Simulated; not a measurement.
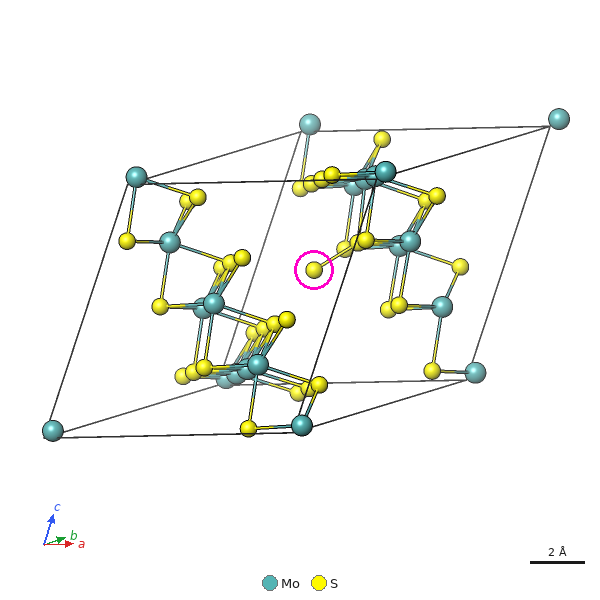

View from a general direction, drawn as a ball-and-stick model. The edges of the supercell are marked. The host is MoS2, in a cell of 39 sites, and the cell is neutral. A ring marks the defect's site.

Where does the cell differ from the host, and how?

An interstitial sulfur atom. It is bonded to one S at about 1.9 Å. Some metal-metal contacts may not be counted.

The atoms were relaxed in the host's cell with the program, DFT PBE, scalar-relativistic, plane waves, PAW.

The PBE relaxation behind this (40 atoms in its input) took 4.3 min (wall time) on 4 threads of AMD EPYC 7R43 (Zen 3), with a peak memory of 3.4 GiB. The machine was shared, so the time is rough. The program was a development build.
